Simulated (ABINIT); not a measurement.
## Run report: PdPt, geometry relaxation (part 1 of 3)

System: PdPt (R-3m, 2 atoms in the cell).
Method: Kohn-Sham DFT of a periodic cell, r2SCAN, JTH PAW PBE v2.0, no spin polarisation (ABINIT 10.8.3).

The structure derives from a Materials Project entry.

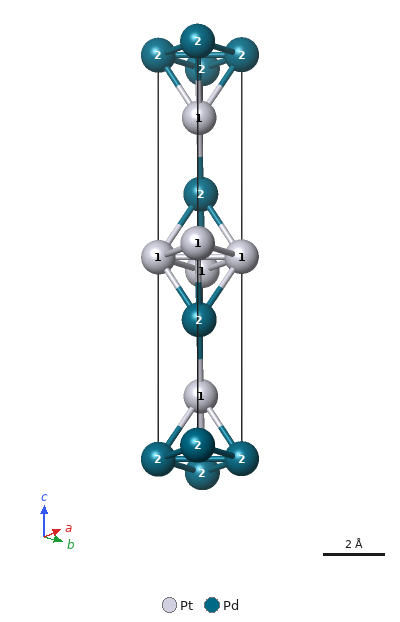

*The starting structure (ball-and-stick view of the cell 3 times as large as that of the calculation, set on its symmetry axes, seen at an oblique angle; atoms are numbered from 1 in the order of the input).*

Near neighbours in the crystal (not all of them lie inside the picture): Pt has 6 Pd at 2.78 Å and 6 Pt at 2.77 Å; Pd has 6 Pd at 2.77 Å and 6 Pt at 2.78 Å.

## Input
```
pp_dirpath "./"
pseudos "Pt.GGA_PBE-JTH.xml, Pd.GGA_PBE-JTH.xml"

acell 4.8320469961 4.8320469961 4.8320469961 Angstrom
rprim
     0.2862971529     0.1652937383     0.9437753548
    -0.2862971529     0.1652937383     0.9437753548
     0.0000000000    -0.3305874766     0.9437753548
ntypat 2
znucl 78 46
natom 2
typat 1 2
xred
     0.5000000000     0.5000000000     0.5000000000
     0.0000000000     0.0000000000     0.0000000000
chkprim 0
chksymtnons 0
tolsym 1.0e-6

ecut 26.0
pawecutdg 48.0
pawovlp -1

kptopt 1
ngkpt 9 9 9
nshiftk 1
shiftk 0.0 0.0 0.0

ixc -497498
usekden 1
pawxcdev 0

nband 18
occopt 3
tsmear 0.05 eV

nstep 100
tolvrs 1.0e-7

iomode 3
prtwf 0
prtden 0
prteig 0
prtebands 0
enunit 1

ionmov 2
ntime 60
tolmxf 0.0002
optcell 2
dilatmx 1.08
ecutsm 0.5
```

Machine: 4 threads of Arm Neoverse V1, 24 GiB of memory available, shared host.

Launch command:
```bash
mpirun --bind-to none -np 4 abinit run.abi > log 2>&1
```

## Output
```
.Version 10.8.3 of ABINIT
 Symmetries : space group R-3 m (#166); Bravais hR (rhombohedral)
================================================================================
 Values of the parameters that define the memory need of the present run
     intxc =       0    ionmov =       2      iscf =      17    lmnmax =      18
     lnmax =       6     mgfft =      48  mpssoang =       3    mqgrid =    3001
     natom =       2  nloc_mem =       2    nspden =       1   nspinor =       1
    nsppol =       1      nsym =      12    n1xccc =       1    ntypat =       2
    occopt =       3   xclevel =       2
       mpw =        1653          nfft =      110592          nkpt =          85
Pmy_natom=         1
 PAW method is used; the additional fine FFT grid is defined by:
   mgfftf=        64    nfftf =    262144
================================================================================
================================================================================

--------------------------------------------------------------------------------
------------- Echo of variables that govern the present computation ------------
--------------------------------------------------------------------------------
 -outvars: echo values of preprocessed input variables --------
            acell      9.1312454501E+00  9.1312454501E+00  9.1312454501E+00 Bohr
              amu      1.95080000E+02  1.06420000E+02
          chkprim           0
      chksymtnons           0
          dilatmx      1.08000000E+00
             ecut      2.60000000E+01 Hartree
           ecutsm      5.00000000E-01 Hartree
           enunit           1
           ionmov           2
                       outvar_i_n : Printing only first  50 k-points.
              ixc     -497498
                       outvar_i_n : Printing only first  50 k-points.
         kptrlatt        9    0    0      0    9    0      0    0    9
          kptrlen      4.70564923E+01
            natom           2
            nband          18
            ngfft          48      48      48
          ngfftdg          64      64      64
             nkpt          85
            nstep         100
             nsym          12
            ntime          60
           ntypat           2
                       prtocc : prtvol=0, do not print more k-points.
           occopt           3
          optcell           2
        pawecutdg      4.80000000E+01 Hartree
          pawovlp     -1.0000000000E+00
         pawxcdev           0
           prtden           0
        prtebands           0
           prteig           0
          prtkden           1
            prtwf           0
            rprim      2.8629715290E-01  1.6529373830E-01  9.4377535480E-01
                      -2.8629715290E-01  1.6529373830E-01  9.4377535480E-01
                       0.0000000000E+00 -3.3058747660E-01  9.4377535480E-01
          spgroup         166
           tolmxf      2.00000000E-04
           tolsym      1.00000000E-06
           tolvrs      1.00000000E-07
           tsmear      1.83746611E-03 Hartree
            typat      1  2
          usekden           1
           useylm           1
                       outvars : Printing only first  50 k-points.
           xangst      0.0000000000E+00  0.0000000000E+00  6.8405503022E+00
                       0.0000000000E+00  0.0000000000E+00  0.0000000000E+00
            xcart      0.0000000000E+00  0.0000000000E+00  1.2926766622E+01
                       0.0000000000E+00  0.0000000000E+00  0.0000000000E+00
             xred      5.0000000000E-01  5.0000000000E-01  5.0000000000E-01
                       0.0000000000E+00  0.0000000000E+00  0.0000000000E+00
            znucl       78.00000   46.00000

================================================================================

 chkinp: Checking input parameters for consistency.

================================================================================
== DATASET  1 ==================================================================

--- !DatasetInfo
iteration_state: {dtset: 1, }
dimensions: {natom: 2, nkpt: 85, mband: 18, nsppol: 1, nspinor: 1, nspden: 1, mpw: 1653, }
cutoff_energies: {ecut:  26.0, pawecutdg:  48.0, }
electrons: {nelect:   2.80000000E+01, charge:   0.00000000E+00, occopt:   3.00000000E+00, tsmear:   1.83746611E-03, }
meta: {optdriver: 0, ionmov: 2, optcell: 2, iscf: 17, paral_kgb: 0, }
...

 Real(R)+Recip(G) space primitive vectors, cartesian coordinates (Bohr,Bohr^-1):
 R(1)=  2.6142496  1.5093377  8.6178444  G(1)=  0.1912595  0.1104237  0.0386794
 R(2)= -2.6142496  1.5093377  8.6178444  G(2)= -0.1912595  0.1104237  0.0386794
 R(3)=  0.0000000 -3.0186754  8.6178444  G(3)=  0.0000000 -0.2208474  0.0386794
 Unit cell volume ucvol=  2.0402499E+02 bohr^3
 Angles (23,13,12)=  3.32728025E+01  3.32728025E+01  3.32728025E+01 degrees

 Coarse grid specifications (used for wave-functions):

 getcut: wavevector=  0.0000  0.0000  0.0000  ngfft=  48  48  48
         ecut(hartree)=     30.326   => boxcut(ratio)=   2.12052

 Fine grid specifications (used for densities):

 getcut: wavevector=  0.0000  0.0000  0.0000  ngfft=  64  64  64
         ecut(hartree)=     55.987   => boxcut(ratio)=   2.08113

--- Pseudopotential description ------------------------------------------------
- pspini: atom type   1  psp file is ./Pt.GGA_PBE-JTH.xml
 Pseudopotential format is: paw10
 basis_size (lnmax)=  6 (lmn_size= 18), orbitals=   0   0   1   1   2   2
 Spheres core radius: rc_sph= 2.51621648
 Shapefunction is SIN type: shapef(r)=[sin(pi*r/rshp)/(pi*r/rshp)]**2
 Radius for shape functions =  2.25451594
 Compensation charge density is not taken into account in XC energy/potential

- pspini: atom type   2  psp file is ./Pd.GGA_PBE-JTH.xml
 Pseudopotential format is: paw10
 basis_size (lnmax)=  6 (lmn_size= 18), orbitals=   0   0   1   1   2   2
 Spheres core radius: rc_sph= 2.51164926
 Shapefunction is SIN type: shapef(r)=[sin(pi*r/rshp)/(pi*r/rshp)]**2
 Radius for shape functions =  2.51164926
 Compensation charge density is not taken into account in XC energy/potential

   2.16801070E+03                                ecore*ucvol(ha*bohr**3)
--------------------------------------------------------------------------------

================================================================================

=== [ionmov= 2] Broyden-Fletcher-Goldfarb-Shanno method (forces)
================================================================================

--- Iteration: ( 1/60) Internal Cycle: (1/1)
--------------------------------------------------------------------------------

---SELF-CONSISTENT-FIELD CONVERGENCE--------------------------------------------

--- !BeginCycle
iteration_state: {dtset: 1, itime: 1, icycle: 1, }
solver: {iscf: 17, nstep: 100, nline: 4, wfoptalg: 10, }
tolerances: {tolvrs: 1.00E-07, }
...

     iter   Etot(hartree)      deltaE(h)  residm     nres2
 ETOT  1  -83.513540679794    -8.351E+01 7.612E+01 3.003E+02
 ETOT  2  -91.057612177209    -7.544E+00 1.091E-01 1.862E+02
 ETOT  3  -91.040155537837     1.746E-02 5.848E-02 3.138E+01
 ETOT  4  -91.055308276405    -1.515E-02 3.216E-02 2.981E+01
 ETOT  5  -91.064807951373    -9.500E-03 1.523E-02 3.892E+01
 ETOT  6  -91.064857343948    -4.939E-05 3.361E-03 4.002E+01
 ETOT  7  -91.065499977851    -6.426E-04 3.501E-03 4.121E+01
 ETOT  8  -91.060140824915     5.359E-03 4.560E-03 3.409E+01
 ETOT  9  -91.050995757345     9.145E-03 6.175E-03 6.377E+01
 ETOT 10  -91.043680079037     7.316E-03 5.280E-03 2.120E+01
 ETOT 11  -91.041060806643     2.619E-03 3.963E-03 3.590E+01
 ETOT 12  -91.049129681472    -8.069E-03 1.550E-03 1.285E+01
 ETOT 13  -91.060292950258    -1.116E-02 1.108E-03 7.516E+00
 ETOT 14  -91.061076951641    -7.840E-04 7.020E-04 5.973E+00
 ETOT 15  -91.062350147574    -1.273E-03 3.419E-04 7.986E+00
 ETOT 16  -91.063750276042    -1.400E-03 3.148E-04 9.652E+00
 ETOT 17  -91.062567308670     1.183E-03 1.235E-04 3.251E+00
 ETOT 18  -91.063227226936    -6.599E-04 2.228E-04 1.115E+00
 ETOT 19  -91.063475181036    -2.480E-04 5.069E-04 6.365E-01
 ETOT 20  -91.063182975291     2.922E-04 6.639E-05 6.402E-02
 ETOT 21  -91.063256818464    -7.384E-05 6.118E-05 6.858E-02
 ETOT 22  -91.063243614665     1.320E-05 2.735E-05 9.248E-03
 ETOT 23  -91.063247051602    -3.437E-06 5.005E-05 7.270E-04
 ETOT 24  -91.063247852524    -8.009E-07 2.340E-05 3.105E-04
 ETOT 25  -91.063247895181    -4.266E-08 3.776E-05 3.200E-04
 ETOT 26  -91.063247906744    -1.156E-08 2.092E-05 4.953E-05
 ETOT 27  -91.063247933002    -2.626E-08 3.321E-05 1.652E-05
 ETOT 28  -91.063247951096    -1.809E-08 1.809E-05 1.166E-05
 ETOT 29  -91.063247955399    -4.303E-09 2.869E-05 2.631E-05
 ETOT 30  -91.063247951213     4.186E-09 1.547E-05 1.266E-05
 ETOT 31  -91.063247951306    -9.346E-11 2.485E-05 9.766E-06
 ETOT 32  -91.063247951210     9.628E-11 1.317E-05 1.133E-05
 ETOT 33  -91.063247954412    -3.202E-09 2.149E-05 2.557E-06
 ETOT 34  -91.063247955725    -1.313E-09 1.125E-05 4.946E-07
 ETOT 35  -91.063247955614     1.106E-10 1.861E-05 6.382E-07
 ETOT 36  -91.063247955716    -1.019E-10 9.593E-06 3.236E-07
 ETOT 37  -91.063247955774    -5.807E-11 1.604E-05 5.218E-08

 At SCF step   37       nres2   =  5.22E-08 < tolvrs=  1.00E-07 =>converged.

Result for kinetic energy density :

--------------------------------------------------------------------------------
 Total kinetic energy density [Ha/Bohr^3]
)     Maximum=    8.5347E-01  at reduced coord.    0.1250    0.9219    0.9219
)     Minimum=    1.2955E-03  at reduced coord.    0.5000    0.5000    0.5000
   Integrated=    2.1618E+01
--------------------------------------------------------------------------------

 Cartesian components of stress tensor (hartree/bohr^3)
  sigma(1 1)= -3.54697993E-05  sigma(3 2)=  0.00000000E+00
  sigma(2 2)= -3.54698024E-05  sigma(3 1)=  0.00000000E+00
  sigma(3 3)= -1.26010468E-05  sigma(2 1)=  0.00000000E+00

--- !ResultsGS
iteration_state: {dtset: 1, itime: 1, icycle: 1, }
comment   : Summary of ground state results
lattice_vectors:
- [  2.6142496,   1.5093377,   8.6178444, ]
- [ -2.6142496,   1.5093377,   8.6178444, ]
- [  0.0000000,  -3.0186754,   8.6178444, ]
lattice_lengths: [   9.13125,    9.13125,    9.13125, ]
lattice_angles: [ 33.273,  33.273,  33.273, ] # degrees, (23, 13, 12)
lattice_volume:   2.0402499E+02
convergence: {deltae: -5.807E-11, res2:  5.218E-08, residm:  1.604E-05, diffor: null, }
etotal    :  -9.10632480E+01
entropy   :   0.00000000E+00
fermie    :   3.67914335E-01
cartesian_stress_tensor: # hartree/bohr^3
- [ -3.54697993E-05,   0.00000000E+00,   0.00000000E+00, ]
- [  0.00000000E+00,  -3.54698024E-05,   0.00000000E+00, ]
- [  0.00000000E+00,   0.00000000E+00,  -1.26010468E-05, ]
pressure_GPa:   8.1928E-01
xred      :
- [  5.0000E-01,   5.0000E-01,   5.0000E-01, Pt]
- [  0.0000E+00,   0.0000E+00,   0.0000E+00, Pd]
cartesian_forces: # hartree/bohr
- [ -0.00000000E+00,  -0.00000000E+00,  -0.00000000E+00, ]
- [ -0.00000000E+00,  -0.00000000E+00,  -0.00000000E+00, ]
force_length_stats: {min:   0.00000000E+00, max:   0.00000000E+00, mean:   0.00000000E+00, }
...

 Integrated electronic density in atomic spheres:
 ------------------------------------------------
 Atom  Sphere_radius  Integrated_density
    1        2.51622          8.60837247
    2        2.51165         16.96271400

---OUTPUT-----------------------------------------------------------------------

 Cartesian coordinates (xcart) [bohr]
  0.00000000000000E+00  0.00000000000000E+00  1.29267666217139E+01
  0.00000000000000E+00  0.00000000000000E+00  0.00000000000000E+00
 Reduced coordinates (xred)
  5.00000000000000E-01  5.00000000000000E-01  5.00000000000000E-01
  0.00000000000000E+00  0.00000000000000E+00  0.00000000000000E+00
 Cartesian forces (fcart) [Ha/bohr]; max,rms= 0.00000E+00 0.00000E+00 (free atoms)
 -0.00000000000000E+00 -0.00000000000000E+00 -0.00000000000000E+00
 -0.00000000000000E+00 -0.00000000000000E+00 -0.00000000000000E+00
 Gradient of E wrt nuclear positions in reduced coordinates (gred)
  0.00000000000000E+00 -0.00000000000000E+00 -0.00000000000000E+00
  0.00000000000000E+00 -0.00000000000000E+00 -0.00000000000000E+00
 Scale of Primitive Cell (acell) [bohr]
  9.13124545014439E+00  9.13124545014439E+00  9.13124545014439E+00
 Real space primitive translations (rprimd) [bohr]
  2.61424957480742E+00  1.50933769578923E+00  8.61784441447591E+00
 -2.61424957480742E+00  1.50933769578923E+00  8.61784441447591E+00
  0.00000000000000E+00 -3.01867539157846E+00  8.61784441447591E+00
 Unitary Cell Volume (ucvol) [Bohr^3]=  2.04024989543840E+02
 Angles (23,13,12)= [degrees]
  3.32728025125222E+01  3.32728025125222E+01  3.32728025117935E+01
 Lengths [Bohr]
  9.13124545017955E+00  9.13124545017955E+00  9.13124545020201E+00
 Stress tensor in cartesian coordinates (strten) [Ha/bohr^3]
 -3.54697993194611E-05  0.00000000000000E+00  0.00000000000000E+00
  0.00000000000000E+00 -3.54698024440936E-05  0.00000000000000E+00
  0.00000000000000E+00  0.00000000000000E+00 -1.26010467775828E-05
 Total energy (etotal) [Ha]= -9.10632479557742E+01

--- Iteration: ( 2/60) Internal Cycle: (1/1)
--------------------------------------------------------------------------------

---SELF-CONSISTENT-FIELD CONVERGENCE--------------------------------------------

--- !BeginCycle
iteration_state: {dtset: 1, itime: 2, icycle: 1, }
solver: {iscf: 17, nstep: 100, nline: 4, wfoptalg: 10, }
tolerances: {tolvrs: 1.00E-07, }
...
```

Run time: the r2SCAN cell relaxation behind this (2 atoms in its input) needed 32 min of wall time on 4 MPI ranks of Arm Neoverse V1. The machine was shared, so the time is rough.
